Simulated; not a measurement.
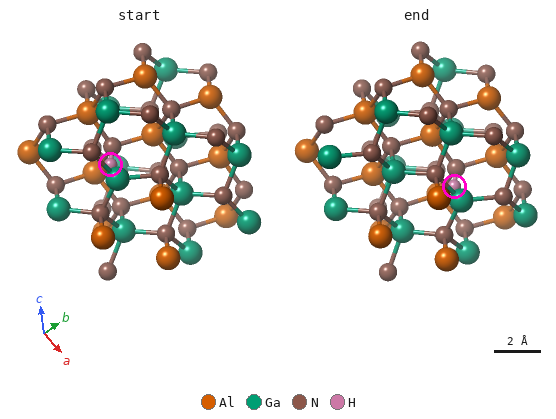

The two relaxed end points of a path for a defect cell of composition Al$_{4}$Ga$_{4}$HN$_{8}$ (cell charge +1) (17 atoms in the cell). The picture is a ball-and-stick view of the atoms within 5.2 Å of the middle of the path, seen slightly off an axis. The moving atom is ringed, with any periodic copies. Bonds to atoms that aren't drawn are left out.

These are results of DFT PBE, scalar-relativistic, plane waves, PAW, not measurements.

Input file:
```yaml
crystal:
  lattice:
    - [1.5861104024, -2.7472238034, 5.1427755738]
    - [1.5861104024, -2.7472238034, -5.1427755738]
    - [3.1722208049, 5.4944476068, 0.0]
  atoms:
    - { symbol: Al, position: [1.0008906271, -0.0101831381, 0.4904001501] }
    - { symbol: Al, position: [0.4806318241, 0.5023058925, 0.4826313077] }
    - { symbol: Al, position: [1.0032698391, -0.0053338598, 0.0052702751] }
    - { symbol: Al, position: [0.5109301102, 0.5022972261, 0.0052566377] }
    - { symbol: Ga, position: [0.9123158495, 0.4171369967, 0.334731906] }
    - { symbol: Ga, position: [0.4179045834, 0.9227219596, 0.3347244681] }
    - { symbol: Ga, position: [0.9810220981, 0.3595159705, 0.84023563] }
    - { symbol: Ga, position: [0.4125625684, 0.9171671094, 0.8294213694] }
    - { symbol: "N", position: [0.7212554483, 0.6071479303, 0.3326459399] }
    - { symbol: "N", position: [0.2258069698, 0.1116989865, 0.332646848] }
    - { symbol: "N", position: [0.7022938674, 0.6188220268, 0.8207789528] }
    - { symbol: "N", position: [0.2176819953, 0.1166453571, 0.8340198186] }
    - { symbol: "N", position: [0.8166314152, 0.1798359752, 0.4961577992] }
    - { symbol: "N", position: [0.3050835142, 0.6908198229, 0.4955911664] }
    - { symbol: "N", position: [0.8112621264, 0.1765781009, 0.0052061642] }
    - { symbol: "N", position: [0.3289458179, 0.6942417328, 0.0051982606] }
    - { symbol: H, position: [0.7625762182, 0.4929760928, -0.2449909883] }
total_charge: 1
basis:
  ecutwfc: 420
  xc_grid: 2
kpoints:
  mp_grid: { grid: [2, 2, 2], shift: [0.5, 0.5, 0.5] }
hamiltonian:
  xc: pbe
scf:
  occupations: { method: gaussian, width: 0.02 }
output:
  forces: true
neb:
  images: 3
  f_tol: 0.05
  max_iterations: 70
  order_check: false
  final_atoms:
    - { symbol: Al, position: [0.9803254151, 0.0019994836, 0.4826313077] }
    - { symbol: Al, position: [0.5005832882, 0.489509523, 0.4904001501] }
    - { symbol: Al, position: [1.0106041349, 0.002000436, 0.0052702751] }
    - { symbol: Al, position: [0.5029594116, 0.4943265275, 0.0052566377] }
    - { symbol: Ga, position: [0.9175949094, 0.4224160565, 0.334731906] }
    - { symbol: Ga, position: [0.4120025084, 0.9168198846, 0.3347244681] }
    - { symbol: Ga, position: [0.91225426, 0.4168588011, 0.8294213694] }
    - { symbol: Ga, position: [0.4807196595, 0.8592135318, 0.84023563] }
    - { symbol: "N", position: [0.7254980096, 0.6113904916, 0.3326459399] }
    - { symbol: "N", position: [0.2209478615, 0.1068398782, 0.332646848] }
    - { symbol: "N", position: [0.7173744616, 0.6163378233, 0.8340198186] }
    - { symbol: "N", position: [0.201956926, 0.1184850853, 0.8207789528] }
    - { symbol: "N", position: [0.8047713435, 0.1905076522, 0.4955911664] }
    - { symbol: "N", position: [0.3163218241, 0.6795263841, 0.4961577992] }
    - { symbol: "N", position: [0.8286280633, 0.1939440377, 0.0052061642] }
    - { symbol: "N", position: [0.3109565278, 0.6762524427, 0.0051982606] }
    - { symbol: H, position: [1.262032919, 0.9924327935, -0.2449909883] }
```

Run as
```bash
dft run input.yaml --threads 4 --pin off --max-ram 10240MiB --backend cpu --events-out ev --progress --plain --runs-dir out
```

What barrier does the band find between them, and by what path?

The barrier is about 0.97 eV in both directions, with image 2 at the top; the ends have the same energy. The H atom travels furthest, 3.17 Å from end to end, along [1 1 0], on a path that bends up to 0.52 Å away from the straight line. At the highest image its nearest neighbour (N) is 1.44 Å away, against 1.02 Å at the start, and the surrounding atoms stand up to 0.28 Å off the mean of their end positions. Breaking: H–N (1.02 → 3.32 Å). Forming: H–N (3.32 → 1.02 Å). The band converged in 10 iterations. The largest component of the band force went from 3 to 0.027 eV/Å. The climbing image converged on the top of the path. Its curvatures weren't checked.

Energies of the converged images:

```csv
image,path (Å),E (eV)
0,0.00,0.000
1,0.92,0.091
2,1.85,0.966
3,2.77,0.091
4,3.70,0.000
```

The geometry at the top of the path:

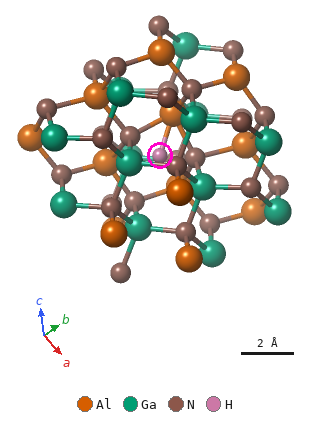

Limits of the set-up: the periodic images lie only 6.0 Å apart, so the values are limited by the cell's size; the cell is charged, on a uniform background, and energies carry no finite-size correction.

Cost: 69 s on 4 threads of Arm Neoverse V1, with other jobs on the host, peak memory 0.85 GiB.
